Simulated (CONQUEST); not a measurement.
Run report: Pt, single-point calculation

The run: single-point calculation of Pt (2 atoms in the cell). Method and program: Kohn-Sham DFT of a periodic cell, PBEsol, PseudoDojo NC PBEsol, no spin polarisation (CONQUEST 1.3).

The structure derives from a Materials Project entry.

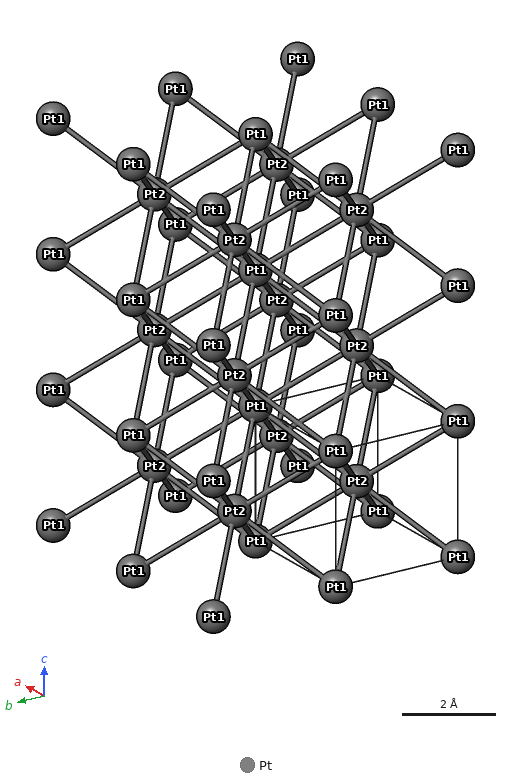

The structure as given in the input (ball-and-stick view of the cell of the calculation, repeated 2 × 2 × 3, seen at an oblique angle; atoms are numbered from 1 in the order of the input). An atom can appear more than once, as a periodic image. Near neighbours in the periodic cell (some may lie outside the picture): Pt has 8 Pt at 2.74 Å.

Input file
```
IO.Title Pt
IO.Coordinates coords.dat
IO.FractionalAtomicCoords T
IO.Iprint 2
IO.Iprint_init 1
General.NumberOfSpecies 1
General.PseudopotentialType hamann
AtomMove.TypeOfRun static
AtomMove.FullStress T
Grid.GridCutoff 120
DM.SolutionMethod diagon
Diag.MPMesh T
Diag.GammaCentred T
Diag.MPMeshX 8
Diag.MPMeshY 8
Diag.MPMeshZ 8
Diag.kT 0.00183747
minE.SCTolerance 1e-6
SC.MaxIters 100
IO.AtomChargeOutput T
IO.DumpChargeDensity T
IO.DumpESPot T
%block ChemicalSpeciesLabel
1 195.080 Pt
%endblock
```

Machine: 1 thread of Intel Xeon (Sapphire Rapids), 32 GiB of memory available, shared host.

Run as:
```bash
OMP_NUM_THREADS=1 Conquest
```

Log
```
Simulation cell dimensions:     5.9875 a0 x     5.9875 a0 x     5.9875 a0

      Atomic coordinates (a0)
         Atom         X         Y         Z  Species
            1    0.0000    0.0000    0.0000        1
            2    2.9937    2.9937    2.9937        1

         Monkhorst-Pack mesh:   8 x   8 x   8 gamma-centred
        This calculation includes non-local pseudopotentials,
         with a maximum core radius of      7.20632768

    Job title: Pt
    Job to be run: static calculation

    Ground state search:
      Support functions represented with PAO basis
      1:1 PAO to SF mapping
      Non-spin-polarised electrons
      Solving for the K matrix using diagonalisation
      Using Fermi-Dirac smearing

    Integration grid size:     32 x   32 x   32

    Integration grid spacing:  0.187 a0 x 0.187 a0 x 0.187 a0

    Number of species:  1
    --------------------------------------------------------
    |   #  mass (au)  Charge (e)  SF Rad (a0)  NSF  Label  |
    --------------------------------------------------------
    |   1    195.080      18.000        7.484   19  Pt     |
    --------------------------------------------------------
          SCF tolerance:                 0.00000100
          SCF iterations:               100

    LibXC version:  6. 2. 2
    Using the GGA functional Perdew, Burke & Ernzerhof SOL
    Using the GGA functional Perdew, Burke & Ernzerhof SOL

           radial cut-off to be used is taken to be max PAO cut-off radius for this species:    7.206328

           greatest ang. mom. for making density from PAOs:  2
    Minimum blocs/proc is      512. Maximum blocs/proc is      512
    set_atom_dens: In set_atomic_density, electrons :      36.000000000000
 matrix_size & matrix_size_padH =           38          38

    Screened ion int: energy:    -202.802583802506 Ha

    new_SC_potl: Starting.  Tolerance:  0.10000E-05

    PulayMixSC: Starting Pulay mixing, A_up =  0.500 A_dn =  0.500
    PulayMixSC: Spin non-polarised calculation.
          Harris-Foulkes Energy            :      -261.111940698509557 Ha
          GroundState Energy (E-(1/2)TS)   :      -261.112432120211736 Ha
          Free Energy (E-TS)               :      -261.112923541913972 Ha
          DFT Total Energy                 :      -261.044994607479737 Ha
          Total number of electrons        :        36.000000000000519
    PulayMixSC: Pulay iteration     1 residual:              0.41528E-02
          Harris-Foulkes Energy            :      -261.078951362248461 Ha
          GroundState Energy (E-(1/2)TS)   :      -261.079473970309209 Ha
          Free Energy (E-TS)               :      -261.079996578369901 Ha
          DFT Total Energy                 :      -261.078516540276723 Ha
          Total number of electrons        :        36.000018512104383
    PulayMixSC: Pulay iteration     2 residual:              0.79953E-03
          Harris-Foulkes Energy            :      -261.078645790253802 Ha
          GroundState Energy (E-(1/2)TS)   :      -261.079166081680910 Ha
          Free Energy (E-TS)               :      -261.079686373108018 Ha
          DFT Total Energy                 :      -261.078575500063835 Ha
          Total number of electrons        :        36.000027829521635
    PulayMixSC: Pulay iteration     3 residual:              0.35761E-03
          Harris-Foulkes Energy            :      -261.078587934082464 Ha
          GroundState Energy (E-(1/2)TS)   :      -261.079104525131868 Ha
          Free Energy (E-TS)               :      -261.079621116181272 Ha
          DFT Total Energy                 :      -261.078587926287582 Ha
          Total number of electrons        :        36.000036483779617
    PulayMixSC: Pulay iteration     4 residual:              0.60267E-05
          Harris-Foulkes Energy            :      -261.078587987139656 Ha
          GroundState Energy (E-(1/2)TS)   :      -261.079104519839746 Ha
          Free Energy (E-TS)               :      -261.079621052539835 Ha
          DFT Total Energy                 :      -261.078587983637249 Ha
          Total number of electrons        :        36.000036849553702
    PulayMixSC: Pulay iteration     5 residual:              0.19445E-05
          Harris-Foulkes Energy            :      -261.078587884657168 Ha
          GroundState Energy (E-(1/2)TS)   :      -261.079104444449854 Ha
          Free Energy (E-TS)               :      -261.079621004242597 Ha
          DFT Total Energy                 :      -261.078587884605895 Ha
          Total number of electrons        :        36.000036669891195
    PulayMixSC: Pulay iteration     6 residual:              0.24525E-06
    PulayMixSC: Reached SCF tolerance of  0.24525E-06 after      6 iterations
      | Number of electrons      =        36.000037
      |* band energy as 2Tr[K.H] =       -46.796753387492402 Ha
      |  screened ion-ion energy =      -202.802583802506490 Ha
      |  Ha correction           =         1.747408659211711 Ha
      |  XC correction           =       -13.226656746133436 Ha
      | GS Energy as E-(1/2)TS   =      -261.079104444449854 Ha
      | Free Energy as E-TS      =      -261.079621004242597 Ha
      |* Harris-Foulkes energy   =      -261.078587884657168 Ha
      |* DFT total energy        =      -261.078587884605895 Ha
      |  estimated accuracy      =        -0.000000000051273 Ha

    force: Forces on atoms (Ha/a0)
    force:  Atom   X              Y              Z
    force:     1   0.0000000000  -0.0000000000  -0.0000000000
    force:     2  -0.0000000000  -0.0000000000   0.0000000000

    force: Maximum force :        0.00000000(Ha/a0) on atom         1 in z direction
    force: Force Residual:        0.00000000 Ha/a0
    force: Total stress:          9.00752124     0.00000000     0.00000000 GPa
                             0.00000000     9.00752124    -0.00000000
                             0.00000000    -0.00000000     9.00752124
    force: Average pressure:     -9.00752124 GPa

    force: Finished force
    get_E_and_F: Change in energy during last step of electronic optimisation:  0.10248E-06

    BIBLIOGRAPHY: Please consider citing the following references in the conquest.bib file

    CONQUEST:         Bowler2002pt, Miyazaki2004, Nakata2020
    Basis:            Bowler2019
    DM:               Bowler:2006xr
    Pseudopotentials: Hamann2013, Bowler2019
    XC references from LibXC:
```

Results in brief

| quantity | value |
| --- | --- |
| outcome | converged |
| space group (tolerance 0.01 Å) | Im-3m (229) |
| electrons treated | 36 |
| free energy | −7104.3384 eV |
| gap on the k-point mesh | none (metallic) |
| pressure | −9.01 GPa |
| largest force (length of the vector) | under 0.001 eV/Å |
| wall time | 80 s |
| peak memory | 0.43 GiB |

Remarks

Spin–orbit coupling is left out, which matters for Pt. The cell is under a tension of 9.0 GPa at this level, so it is not at its equilibrium volume.
